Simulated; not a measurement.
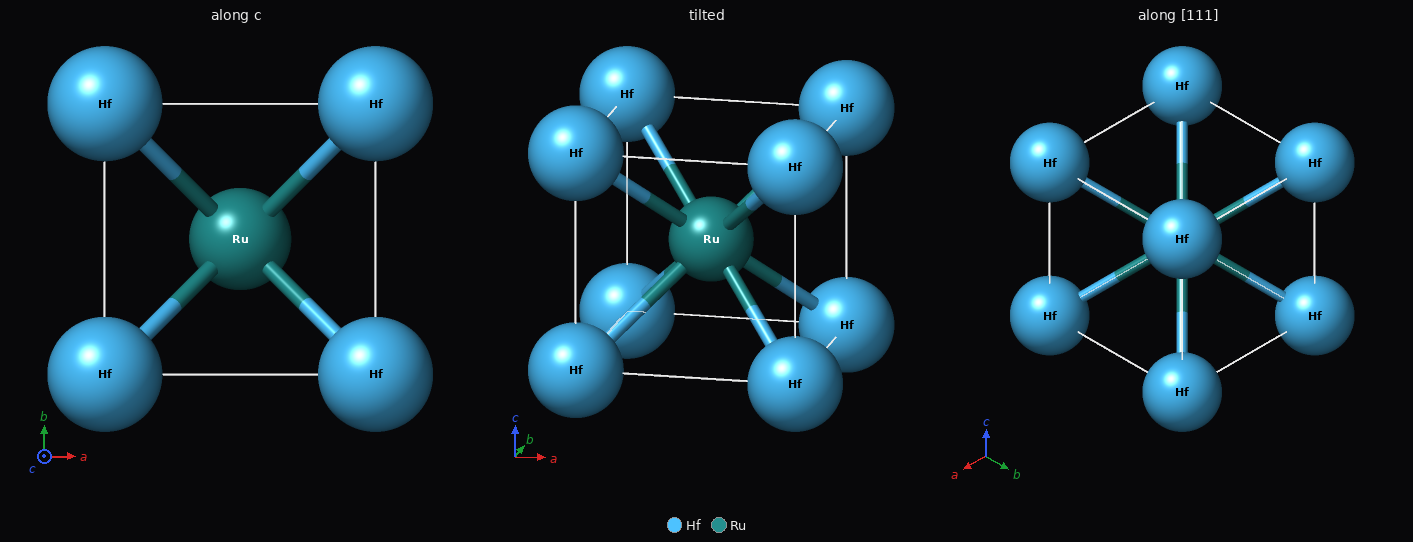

Structure drawing (ball-and-stick), viewed along the c axis, slightly off an axis and along [111]. The wireframe shows the conventional unit cell.

The cell is given by a = 3.17 Å, b = 3.17 Å, c = 3.17 Å, α = 90.00°, β = 90.00°, γ = 90.00°.

The composition is HfRu.

Question: Give the space group.

Answer: Pm-3m (No. 221), with Hf on 1a and Ru on 1b.

Question: Structure type?

Answer: Caesium chloride (CsCl, B2) type.

Question: How many neighbours does Ru have, and of what kind?

Answer: Eight Hf in a cubic arrangement at about 2.7 Å. Some metal-metal contacts may not be counted.

Question: What extended units do the bonds make?

Answer: The bonds build a three-dimensional framework.

Starting structure: a structure as deposited in the Crystallography Open Database. The cell was then strained or its atoms displaced on purpose. It was run through an electronic-structure code as a DFT input.

At this level of theory the cell isn't at rest (compressed, at 8 GPa), so its distances can differ from those at equilibrium, the more so the softer the solid.

The PBEsol single point behind this (2 atoms in its input) needed 13 s of wall time on one thread (processor not recorded). The command was `dft run input.yaml --threads 1 --pin off --max-ram 1331MiB --backend cpu --events-out ev --progress --plain --runs-dir out`. The program was a development build.
